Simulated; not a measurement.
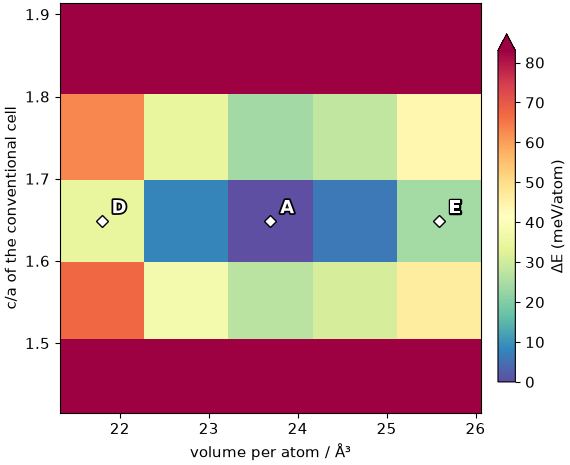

GaAs (P6_3mc, No. 186; 4 atoms in the cell). 
- The energy is mapped over volume and the cell's shape.
- Coordinates scanned: (1) volume per atom; (2) c/a of the conventional cell.
- Nothing is relaxed (fractional coordinates fixed).
- The scan uses a 5 × 5 grid.
- Points are written as (first, second).
- Energies are in meV/atom, from the lowest grid point.
- The band gap closes in part of the range.
- These are results of DFT PBE, scalar-relativistic, plane waves, PAW, not measurements. Settings: cutoff 420 eV, k-mesh 12×12×6 in the order of the run's cell vectors, gaussian smearing 0.03 eV, no spin polarisation.

In the figure: one coloured cell a grid point, one colour for all values above the top of the scale, lettered points.

Rank the lettered points by energy, lowest first.

A (0 meV/atom), E (24 meV/atom), D (34 meV/atom).

PAW datasets: the set soft_1.

The run behind this (4 atoms in its input) took 19 min on one thread of Arm Neoverse N1. The command was `dft run input.yaml --threads 1 --pin off --max-ram 2048MiB --backend cpu --events-out ev --progress --plain --runs-dir out`. The host was shared, and the program was a development build.
